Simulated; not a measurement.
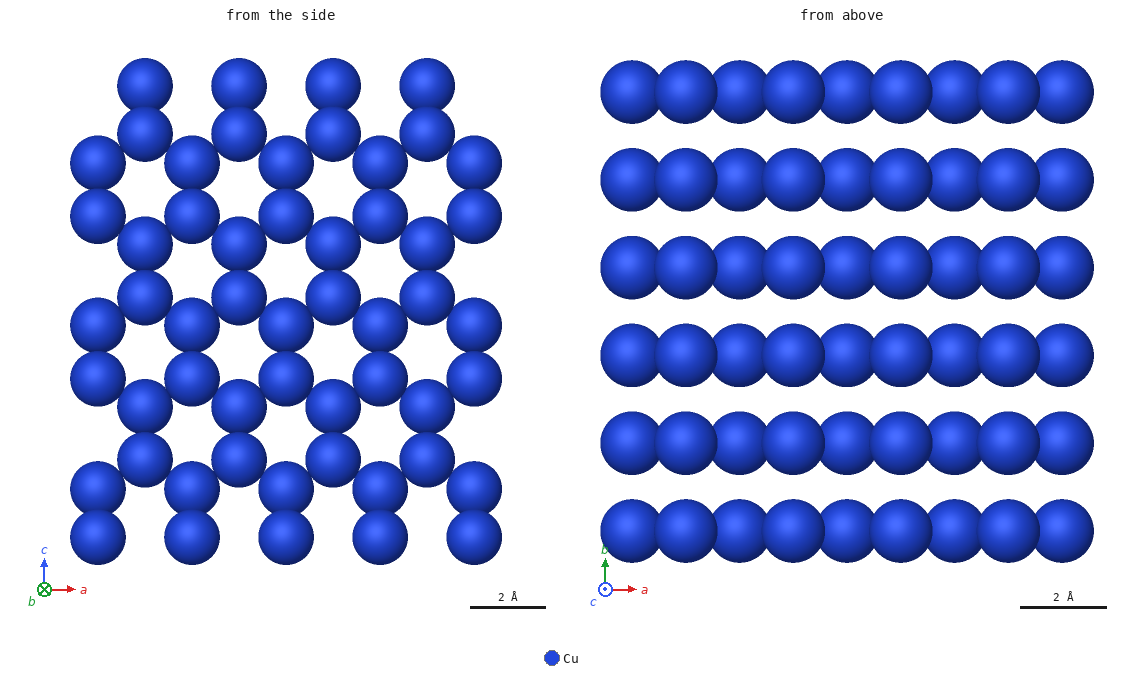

A spheres-only picture of a periodic slab, seen from the side and from above. The surface normal points up in side views; the vacuum is left out. 4×3 cells are drawn in the plane, with atoms at the edges repeated.

The cell holds 12 Cu. The slab was cut from bulk Cu (P6_3/mmc).

### Give the thickness from the bottom atom to the top atom.

About 12 Å from the lowest to the highest atom.

### Count the planes and say what each contains, starting at the top.

Twelve planes: Cu / Cu / Cu / Cu / Cu / Cu / Cu / Cu / Cu / Cu / Cu / Cu.

### Which lattice plane is parallel to the surface?

(1 0 0).

The calculation used DFT PBEsol, scalar-relativistic, plane waves, PAW, with plane waves to 420 eV, the zone sampled with 14×9×1 points, Gaussian smearing of 0.1 eV, no spin polarisation.

### Predict the work functions of both surfaces.

4.23 eV on both faces.

Its origin is a structure based on an entry of the Materials Project, from which, or from its relaxed cell, a slab was cut. The atoms were relaxed in a fixed cell with DFT PBEsol, scalar-relativistic, plane waves, PAW.

The PBEsol relaxation behind this (12 atoms in its input) needed 19 min of wall time on 2 threads of Intel Xeon at 2.5 GHz (Skylake/Cascade Lake), with a peak memory of 1.4 GiB. The command was `dft run input.yaml --threads 2 --pin off --max-ram 5120MiB --backend cpu --events-out ev --progress --plain --runs-dir out`. The host was shared, and the program was a development build.
